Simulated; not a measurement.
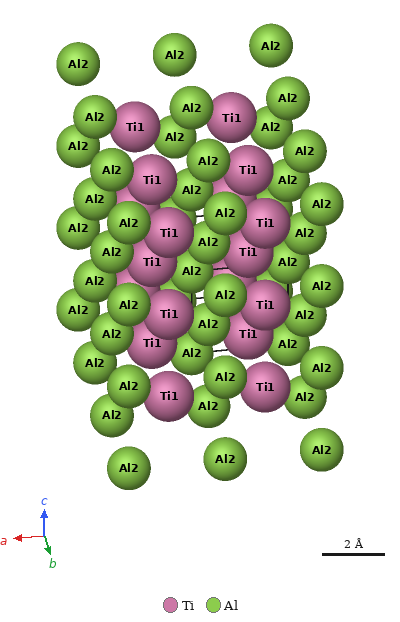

**Figure 1.** The input geometry of the first run (spheres-only view of the cell of the calculation, repeated 2 × 3 × 3, seen at an oblique angle; atoms are numbered from 1 in the order of the input).

## What a change does: single-point calculation on TiAl

System: TiAl (2 atoms in the cell).
Method of the first run: DFT PBE, scalar-relativistic, plane waves, PAW, no spin polarisation.

The structure derives from an entry of the Crystallography Open Database. Text and figures count atoms from 1; the logs count them from 0 in places.

### The input, the first run
```yaml
crystal:
  lattice:
    - [3.1863036826, 0.0, 0.0]
    - [0.0, 3.1863036826, 0.0]
    - [0.0, 0.0, 3.1863036826]
  atoms:
    - { symbol: Ti, position: [0.5, 0.5, 0.5] }
    - { symbol: Al, position: [0.0, 0.0, 0.0] }
basis:
  ecutwfc: 420
kpoints:
  mp_grid: { grid: [10, 10, 12] }
hamiltonian:
  xc: pbe
scf:
  occupations: { method: gaussian, width: 0.1 }
output:
  forces: true
  stress: true
  eigenvalues: true
```

Launched with:
```bash
dft run input.yaml --threads 2 --pin off --max-ram 5120MiB --backend cpu --events-out ev --progress --plain --runs-dir out
```

Hardware: 2 threads of Arm Neoverse V1, 24 GiB of memory available, shared host.

### Output, shortened to warnings, some set-up lines, iterations and results (the first run)
```
Warning: crystal.symmetry: narrowed to the stabiliser of the k-point mesh — unitary ops 48 → 16; excluded 32 operations that carry a point of the 10×10×12 mesh (shift [0, 0, 0]) off the mesh (the run samples exactly the mesh kpoints.mp_grid names, as under crystal.symmetry.detect: false, and its converged state has the mesh's symmetry, not the crystal's; ε∞, the Born charges and the force …
Basis set: ecut = 420 eV, 619 PW (Γ), exchange–correlation on 48×48×48 points (8 copies of the dense FFT grid, shifted against one another)
Symmetry: 16 space group operations
k-points: 147 of 1200
Initial density: superposition of atomic densities (neutral atoms: chi_scale 0, normalization atom), corrected by the library's trained network
[...]
SCF iter   1: F=—  HF=-3037.709747 eV  |F-HF|=—  |Δ(HF+E_count)|=         —  Δρ=7.26e-3  dr2=2.24e-2  ethr=1.77e-3  ⟨swp⟩=5.0  Hψ=8990  notcnv=0
SCF iter   2: F=—  HF=-3037.707127 eV  |F-HF|=—  |Δ(HF+E_count)|=   2.62e-3  Δρ=4.62e-3  dr2=1.06e-2  ethr=1.50e-4  ⟨swp⟩=1.0  Hψ=2940  notcnv=0
SCF iter   3: F=—  HF=-3037.704695 eV  |F-HF|=—  |Δ(HF+E_count)|=   2.43e-3  Δρ=4.67e-4  dr2=2.46e-5  ethr=7.10e-5  ⟨swp⟩=2.1  Hψ=2060  notcnv=0
SCF iter   4: F=—  HF=-3037.704689 eV  |F-HF|=—  |Δ(HF+E_count)|=   6.17e-6  Δρ=1.37e-4  dr2=4.96e-6  ethr=1.64e-7  ⟨swp⟩=2.4  Hψ=2674  notcnv=0
SCF iter   5: F=-3037.704688 eV  HF=-3037.704688 eV  |F-HF|=7.03e-10  |Δ(HF+E_count)|=   1.26e-6  Δρ=8.66e-6  dr2=1.19e-8  ethr=3.31e-8  ⟨swp⟩=3.0  Hψ=2856  notcnv=0
SCF iter   6: F=-3037.704688 eV  HF=-3037.704688 eV  |F-HF|=6.38e-10  |Δ(HF+E_count)|=   5.93e-9  Δρ=2.06e-6  dr2=1.20e-9  ethr=7.94e-11  ⟨swp⟩=2.5  Hψ=5601  notcnv=0
SCF 1 converged in 6 iterations: F = -3037.704688 eV  dr2 = 1.20e-9
SCF converged after 6 iterations
Free energy (F): -3037.704688 eV
Harris-Foulkes:  -3037.704688 eV  (|F-HF|=6.38e-10)
Internal energy: -3037.691711 eV  (E = F + TS)
E sigma→0 (E₀):  -3037.698200 eV
Entropy (-TS):   -0.012977 eV (-6.488 meV/atom)
Fermi energy:    11.365727 eV
--- Per-component energies (eV) ---
  E_band       = -163.779510
  E_kinetic    = 296.306922
  E_local      = -1024.756491  (includes V_loc(G=0)·N_el)
  E_nonlocal   = 19.268000
  E_hartree    = 436.121113
  E_xc         = -137.683445
  E_vxc        = -151.531478  (∫ρ·V_xc dr)
  E_paw        = -1515.565064  (= ΣΔE_a)
  E_vpaw       = -175.308775  (= ΣTr[D̂ρ^β])
  E_aug_tail   = 0.000123  (compensation charges beyond the density's cutoff)
  E_ewald      = -1111.382868
  E_smearing   = -0.012977  (= −TS)
  E_closure    = 0.000000  (closes the sum)
  Σ components = -3037.704688   (vs F -3037.704688, Δ=0.00e0)
--- Forces (eV/Å), atoms counted from 1 ---
  atom   1  Ti     0.00000000     0.00000000     0.00000000
  atom   2  Al     0.00000000     0.00000000     0.00000000
  max |Σ_I F_I| component: 6.31e-30 eV/Å
--- Stress (GPa, compression-positive) ---
        0.041110       0.000000       0.000000
        0.000000       0.041110       0.000000
        0.000000       0.000000      -0.069946
  P = ⅓ Tr σ = 0.0041 GPa (0.041 kbar)
```

For the second run the input was changed thus:
```diff
-    - [3.1863036826, 0.0, 0.0]
-    - [0.0, 3.1863036826, 0.0]
-    - [0.0, 0.0, 3.1863036826]
+    - [3.018, 0.0, 0.0]
+    - [0.0, 3.018, 0.0]
+    - [0.0, 0.0, 3.018]
-  mp_grid: { grid: [10, 10, 12] }
+  mp_grid: { grid: [6, 6, 6] }
```

Predict how the results change.

With the same functional and potentials, the second run lies 163.9 meV per atom higher (other lines of the input change too). The pressure goes from 0.00 to 24.92 GPa. The volume per atom goes from 16.17 to 13.74 Å³. The number of SCF iterations is the same. The irreducible k-points go from 147 to 20. The plane waves at Γ go from 619 to 515.

### Output, shortened to warnings, some set-up lines, iterations and results (the second run)
```
Basis set: ecut = 420 eV, 515 PW (Γ), exchange–correlation on 48×48×48 points (8 copies of the dense FFT grid, shifted against one another)
Symmetry: 48 space group operations
k-points: 20 of 216
Initial density: superposition of atomic densities (neutral atoms: chi_scale 0, normalization atom), corrected by the library's trained network
[...]
SCF iter   1: F=—  HF=-3037.383841 eV  |F-HF|=—  |Δ(HF+E_count)|=         —  Δρ=8.45e-3  dr2=2.65e-2  ethr=1.77e-3  ⟨swp⟩=5.0  Hψ=1231  notcnv=0
SCF iter   2: F=—  HF=-3037.377622 eV  |F-HF|=—  |Δ(HF+E_count)|=   6.22e-3  Δρ=2.77e-3  dr2=2.81e-3  ethr=1.77e-4  ⟨swp⟩=1.8  Hψ=424  notcnv=0  defer=1
SCF iter   3: F=—  HF=-3037.376951 eV  |F-HF|=—  |Δ(HF+E_count)|=   6.71e-4  Δρ=3.08e-4  dr2=1.52e-5  ethr=1.87e-5  ⟨swp⟩=2.0  Hψ=284  notcnv=0  defer=2
SCF iter   4: F=—  HF=-3037.376913 eV  |F-HF|=—  |Δ(HF+E_count)|=   3.78e-5  Δρ=5.22e-5  dr2=2.55e-7  ethr=1.02e-7  ⟨swp⟩=2.0  Hψ=298  notcnv=0  defer=2
SCF iter   5: F=-3037.376914 eV  HF=-3037.376914 eV  |F-HF|=2.60e-9  |Δ(HF+E_count)|=   1.99e-7  Δρ=3.09e-6  dr2=2.67e-9  ethr=1.70e-9  ⟨swp⟩=2.1  Hψ=305  notcnv=0  defer=2
SCF iter   6: F=-3037.376914 eV  HF=-3037.376914 eV  |F-HF|=9.09e-13  |Δ(HF+E_count)|=  7.50e-10  Δρ=1.64e-7  dr2=2.21e-12  ethr=1.78e-11  ⟨swp⟩=2.1  Hψ=835  notcnv=0
SCF 1 converged in 6 iterations: F = -3037.376914 eV  dr2 = 2.21e-12
SCF converged after 6 iterations
Free energy (F): -3037.376914 eV
Harris-Foulkes:  -3037.376914 eV  (|F-HF|=9.09e-13)
Internal energy: -3037.366712 eV  (E = F + TS)
E sigma→0 (E₀):  -3037.371813 eV
Entropy (-TS):   -0.010202 eV (-5.101 meV/atom)
Fermi energy:    13.670980 eV
--- Per-component energies (eV) ---
  E_band       = -128.555862
  E_kinetic    = 303.682703
  E_local      = -941.144079  (includes V_loc(G=0)·N_el)
  E_nonlocal   = 20.192368
  E_hartree    = 410.254901
  E_xc         = -140.353091
  E_vxc        = -155.070757  (∫ρ·V_xc dr)
  E_paw        = -1516.638686  (= ΣΔE_a)
  E_vpaw       = -176.726025  (= ΣTr[D̂ρ^β])
  E_aug_tail   = 0.000114  (compensation charges beyond the density's cutoff)
  E_ewald      = -1173.360943
  E_smearing   = -0.010202  (= −TS)
  E_closure    = 0.000000  (closes the sum)
  Σ components = -3037.376914   (vs F -3037.376914, Δ=0.00e0)
--- Forces (eV/Å), atoms counted from 1 ---
  atom   1  Ti     0.00000000     0.00000000     0.00000000
  atom   2  Al    -0.00000000     0.00000000     0.00000000
  max |Σ_I F_I| component: 6.51e-30 eV/Å
--- Stress (GPa, compression-positive) ---
       24.923615      -0.000000       0.000000
       -0.000000      24.923615       0.000000
        0.000000       0.000000      24.923615
  P = ⅓ Tr σ = 24.9236 GPa (249.236 kbar)
```

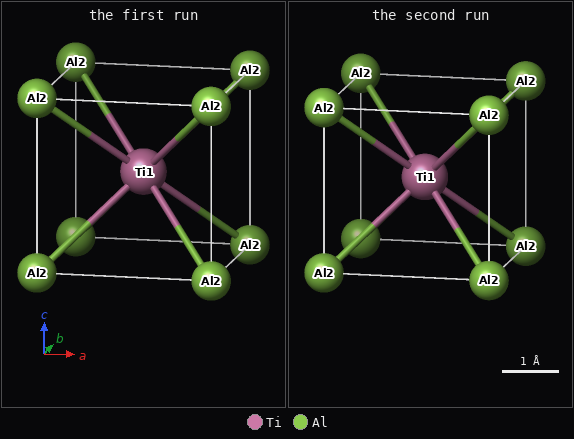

**Figure 2.** The two input geometries at one scale (ball-and-stick view of the cell of the calculation, seen slightly off an axis). No atom moves by more than 0.005 Å relative to the cell. The volume changes by −15.0 %, with a = b = c 3.186 → 3.018 Å (−5.3 %). Among the contacts that change: Ti1–Al2 2.759 → 2.614 Å.

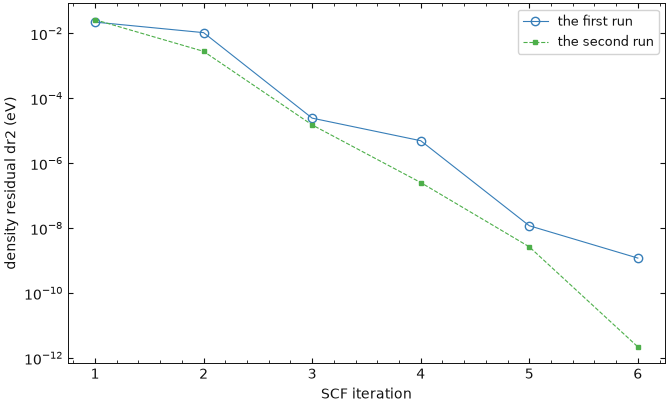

**Figure 3.** Convergence of the two runs: density residual dr2 against the SCF iteration. The first run takes 6 iterations in all, and the second run takes 6.

### The two runs side by side

```csv
quantity,the first run,the second run
outcome,converged,converged
free energy per atom (eV),−1518.8523,−1518.6885
"energy per atom, smearing taken to zero (eV)",−1518.8491,−1518.6859
gap on the mesh (eV),0.00,0.00
pressure (GPa),0.00,24.92
volume per atom (Å³),16.17,13.74
largest force (eV/Å),0.000,0.000
SCF iterations,6,6
irreducible k-points,147,20
plane waves at Γ,619,515
```

For the first run: Warnings: the k-point mesh lowers the symmetry that the run can use. For the second run: The cell is under a pressure of 25 GPa at this level, so it is not at its volume of zero pressure.
